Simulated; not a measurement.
The calculation's input:

```
crystal:
  lattice:
    - [2.9991629743, 0.0, 0.0]
    - [-1.4995814871, 2.5973513258, 0.0]
    - [0.0, 0.0, 12.315127]
  atoms:
    - { symbol: Ni, position: [0.0, 0.0, 0.5], spin: 2.0 }
    - { symbol: Ni, position: [0.0, 0.0, 0.0], spin: 2.0 }
    - { symbol: Ag, position: [0.66666667, 0.33333333, 0.75] }
    - { symbol: Ag, position: [0.33333333, 0.66666667, 0.25] }
    - { symbol: O, position: [0.33333333, 0.66666667, 0.418062] }
    - { symbol: O, position: [0.66666667, 0.33333333, 0.918062] }
    - { symbol: O, position: [0.66666667, 0.33333333, 0.581938] }
    - { symbol: O, position: [0.33333333, 0.66666667, 0.081938] }
magnetization:
  spin_polarized: true
basis:
  ecutwfc: 420
  fft_grid_basis: typed
kpoints:
  mp_grid: { grid: [9, 9, 2] }
hamiltonian:
  xc: pbe
  hubbard: { sites: [{ species: Ni, l: d, u_eff: 6.2 }] }
scf:
  occupations: { method: gaussian, width: 0.05 }
output:
  forces: true
  stress: true
  eigenvalues: true
  bader: true
  write_density: true
  volumetric_format: npy
  populations: true
  elf: true
```

Command:

```sh
dft run input.yaml --threads 2 --pin off --max-ram 4096MiB --backend cpu --events-out ev --progress --plain --runs-dir out
```

The picture shows the conventional cell (a = 3.00 Å, b = 3.00 Å, c = 12.32 Å, α = 90.00°, β = 90.00°, γ = 120.00°).

Space group P6_3/mmc; not relaxed (largest force 0.4 eV/Å); spin-polarised. Net moment 2.0 μB in the 8-atom cell of the calculation; other magnetic orders weren't tried. Effective Hubbard U: 6.2 eV on Ni d. The cell comes from a database of computed structures, not from a measurement.

These are results of DFT PBE+U, scalar-relativistic, plane waves, PAW, not measurements.

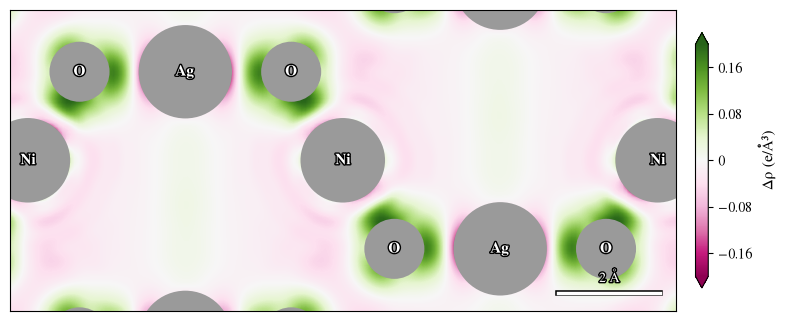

NiAgO2. Deformation density (self-consistent density less superposed neutral spherical atoms): a map on the (110) plane of the conventional cell, with grey discs over the atomic cores. Cores are masked to 0.8 Å (Ni), 0.9 Å (Ag) and 0.6 Å (O).

In a PAW calculation such maps are meaningful between the atoms, not at the nuclei.

> Describe the bonding charge.

Ni–O (2.00 Å): Δρ is −0.009 e/Å³ at the midpoint (close to a masked core, so read it with care).
Ag–O (2.07 Å): Δρ is −0.007 e/Å³ at the midpoint (close to a masked core, so read it with care).
Ni–Ni (3.00 Å): Δρ is −0.03 e/Å³ at the midpoint (this contact isn't in the plane drawn).
Ag–Ag (3.00 Å): Δρ is +0.017 e/Å³ at the midpoint (this contact isn't in the plane drawn).
Over the whole cell, outside the masked cores, the largest gain lies at the edge of the masked core of O, and the largest loss lies at the edge of the masked core of Ag.
The rearranged charge, half the integral of |Δρ|, is about 0.23 e an atom.
Bader charges: Ni +1.34, Ag +0.54 and O −0.94 e.

Timing: the run behind this (8 atoms in its input) needed 66 s of wall time on 2 threads of Arm Neoverse V1, with a peak memory of 1.3 GiB. The host was shared, so the time is rough. The program was a development build.
